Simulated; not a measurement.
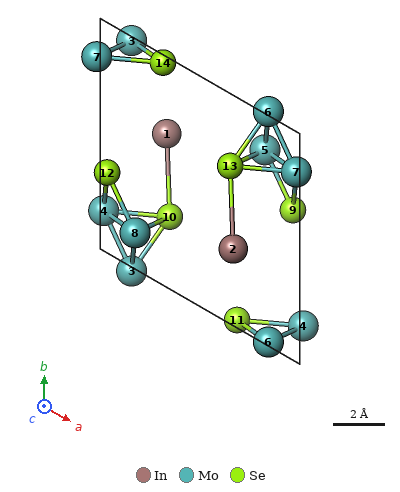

Fig. 1: The input geometry (ball-and-stick view of the cell of the calculation, along the c axis; atoms are numbered from 1 in the order of the input). Near neighbours in the crystal (not all of them lie inside the picture): In has 3 Se at 3.32 Å; Mo has 6 Mo at 2.66 to 2.73 Å and 4 Se at 2.65 to 2.73 Å; Se has 1 In at 3.32 Å and 4 Mo at 2.65 to 2.73 Å.

**InMo₃Se₃: single-point calculation**

InMo₃Se₃ (P6₃/m, 14 atoms in the cell), computed with DFT, PBE, plane waves, PAW.

The structure derives from a Materials Project entry. The run did not end well. Figures and captions count atoms from 1; the log counts them from 0 in places.

Input file
```yaml
crystal:
  lattice:
    - [9.2076221903, 0.0, 0.0]
    - [-4.6038110952, 7.9740347253, 0.0]
    - [0.0, 0.0, 4.513454]
  atoms:
    - { symbol: In, position: [0.3333333333, 0.6666666667, 0.25] }
    - { symbol: In, position: [0.6666666667, 0.3333333333, 0.75] }
    - { symbol: Mo, position: [0.15722499, 0.98265199, 0.25] }
    - { symbol: Mo, position: [0.01734801, 0.174573, 0.25] }
    - { symbol: Mo, position: [0.825427, 0.84277501, 0.25] }
    - { symbol: Mo, position: [0.84277501, 0.01734801, 0.75] }
    - { symbol: Mo, position: [0.98265199, 0.825427, 0.75] }
    - { symbol: Mo, position: [0.174573, 0.15722499, 0.75] }
    - { symbol: Se, position: [0.96571899, 0.65135999, 0.25] }
    - { symbol: Se, position: [0.34864001, 0.314359, 0.25] }
    - { symbol: Se, position: [0.685641, 0.03428101, 0.25] }
    - { symbol: Se, position: [0.03428101, 0.34864001, 0.75] }
    - { symbol: Se, position: [0.65135999, 0.685641, 0.75] }
    - { symbol: Se, position: [0.314359, 0.96571899, 0.75] }
kpoints:
  mp_grid: { grid: [4, 4, 7] }
scf:
  occupations: { method: fermi_dirac, width: 0.05 }
  initial_density: { chi_scale: 0.3 }
hamiltonian:
  xc: pbe
  pseudopotentials: { kind: paw }
output:
  forces: true
  stress: true
  populations: true
  efg:
    quadrupole_moments_barn: { In: 0.772, Mo: -0.022 }
    contact_densities: true
basis:
  ecutwfc: "700 eV"
```

Machine: 1 thread of Arm Neoverse V1, 24 GiB of memory available, shared host.

Run as:
```bash
dft run input.yaml --threads 1 --pin off --max-ram 2560MiB --backend cpu --events-out ev --progress --plain --runs-dir out
```

What the program printed
```
Mo, In: output.efg is read without spin–orbit coupling, which moves field gradients at and beside such atoms by some per cent and up to a factor of two; PAW files take it under magnetization.noncollinear and magnetization.spin_orbit
Engine: dft, aarch64-unknown-linux-gnu
Pseudopotentials: kind: paw
Pseudopotential: In, paw, valence charge 13, recommended cutoff 420 eV (normal), In.paw
Pseudopotential: Mo, paw, valence charge 14, recommended cutoff 420 eV (normal), Mo.paw
Pseudopotential: Se, paw, valence charge 16, recommended cutoff 420 eV (normal), Se.paw
Functional definition: PBE
  parameter kappa = 0.804
  parameter beta = 0.06672455060314922
  exchange = pbe_x(kappa = kappa, mu = beta*pi^2/3)
  correlation = pbe_c(beta = beta)
Crystal: 14 atoms, lattice volume = 331.386 Å³
Basis set: ecut = 700 eV, 13951 PW (Γ), exchange–correlation on 160×160×80 points (8 copies of the dense FFT grid, shifted against one another)
Bands: 124, of which v1, the nominal top of the filled ones, is band 103 counted from 1 (102 counted from 0)
Symmetry: 12 space group operations
Space group: P63/m (ITA 176), of the structure as read, at distance tolerance 6.9e-5 Å
k-points: 16 of 112
Non-local potential: In, projectors of the file, l = 0: 2, l = 1: 2, l = 2: 2, l = 3: 2
Non-local potential: Mo, projectors of the file, l = 0: 3, l = 1: 2, l = 2: 2, l = 3: 1
Non-local potential: Se, projectors of the file, l = 0: 2, l = 1: 2, l = 2: 3, l = 3: 1
PAW form: soft (Blöchl's): semilocal exchange-correlation on the pseudo side does not see the compensation charge
PAW one-centre angular grid: In, 590 points (default); XC on 64 Gauss nodes
PAW one-centre angular grid: Mo, 590 points (default); XC on 64 Gauss nodes
PAW one-centre angular grid: Se, 590 points (default); XC on 64 Gauss nodes
Initial density: superposition of atomic densities (chi_scale 0.3, normalization cell, long waves kept (reshape's long-wave potential 0.05 eV rms))
Initial wavefunctions: pseudopotential atomic-orbital guess
Functional: x = pbe(κ = 0.804, μ = 0.2195149727645171), c = pbe(β = 0.06672455060314922)
SCF iter   1: F=—  HF=-73789.953774 eV  |F-HF|=—  |Δ(HF+E_count)|=         —  Δρ=1.23e-1  dr2=2.42e2  ethr=3.10e-3  ⟨swp⟩=6.0  Hψ=6962  notcnv=0  defer=3
preconditioner: auto → LDOS  [metal: Δε(μ)=0.020 eV  Ē_g=6.365 eV  σ=0.050 eV  W_gap=0.10  n_scr=98 (ndim 8)  ℏωp=18.0 eV  f_vac=0.045  D(μ)=7.71/eV (n_scr^D=44)  β→1.0]
SCF iter   2: F=—  HF=-73783.115672 eV  |F-HF|=—  |Δ(HF+E_count)|=    6.84e0  Δρ=1.11e-1  dr2=1.65e2  ethr=3.10e-3  ⟨swp⟩=6.6  Hψ=5383  notcnv=0  defer=107
SCF iter   3: F=—  HF=-73753.165133 eV  |F-HF|=—  |Δ(HF+E_count)|=    3.00e1  Δρ=2.77e-2  dr2=4.09e0  ethr=3.10e-3  ⟨swp⟩=4.6  Hψ=5175  notcnv=0  defer=118
SCF iter   4: F=—  HF=-73752.483829 eV  |F-HF|=—  |Δ(HF+E_count)|=   6.81e-1  Δρ=6.94e-3  dr2=1.06e-1  ethr=1.98e-3  ⟨swp⟩=3.6  Hψ=3038  notcnv=0  defer=122
SCF iter   5: F=—  HF=-73752.498358 eV  |F-HF|=—  |Δ(HF+E_count)|=   1.45e-2  Δρ=1.96e-3  dr2=2.55e-2  ethr=5.13e-5  ⟨swp⟩=2.6  Hψ=3668  notcnv=0  defer=122
SCF iter   6: F=—  HF=-73752.492356 eV  |F-HF|=—  |Δ(HF+E_count)|=   6.00e-3  Δρ=7.19e-4  dr2=6.89e-3  ethr=1.24e-5  ⟨swp⟩=3.2  Hψ=3561  notcnv=0  defer=123
SCF iter   7: F=—  HF=-73752.491833 eV  |F-HF|=—  |Δ(HF+E_count)|=   5.22e-4  Δρ=1.98e-4  dr2=1.23e-4  ethr=3.35e-6  ⟨swp⟩=2.0  Hψ=2381  notcnv=0  defer=122
SCF iter   8: F=—  HF=-73752.491898 eV  |F-HF|=—  |Δ(HF+E_count)|=   6.45e-5  Δρ=7.45e-5  dr2=1.43e-5  ethr=5.98e-8  ⟨swp⟩=2.0  Hψ=3451  notcnv=0  defer=122
SCF iter   9: F=—  HF=-73752.492074 eV  |F-HF|=—  |Δ(HF+E_count)|=   1.76e-4  Δρ=1.75e-5  dr2=1.67e-6  ethr=6.92e-9  ⟨swp⟩=2.0  Hψ=2753  notcnv=0  defer=122
SCF iter  10: F=-73752.492075 eV  HF=-73752.492075 eV  |F-HF|=1.69e-9  |Δ(HF+E_count)|=   8.56e-7  Δρ=4.50e-6  dr2=9.28e-8  ethr=4.85e-11  ⟨swp⟩=10.6  Hψ=10017  notcnv=0
SCF 1 converged in 10 iterations: F = -73752.492075 eV  dr2 = 9.28e-8
```

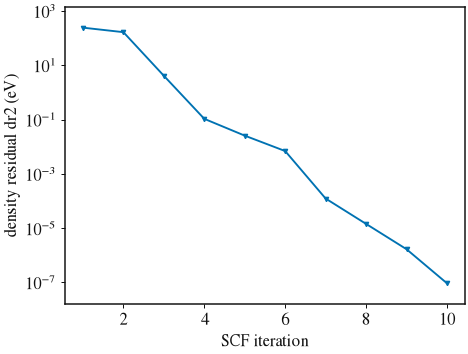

Fig. 2: Convergence of the self-consistent field: density residual dr2 against the SCF iteration. The run ended after 10 iterations.

```
  greatest PAW one-centre occupation: 1.000 electrons in one spin orbital (limit 2), on the Se atom at site 12 (counted from 0), in its partial waves of l = 2
```

What the run reported

```tsv
quantity	value
outcome	stopped at the time limit
space group (tolerance 0.01 Å)	P6₃/m (176)
wall time	2.8 min
peak memory	1.5 GiB
```

Settings chosen away from the usual ones: scf.initial_density.chi_scale = 0.3, basis.ecutwfc = "700 eV". The run was cut off by its time limit, so the output is incomplete. Warnings of the run: the field gradients leave out spin–orbit coupling.
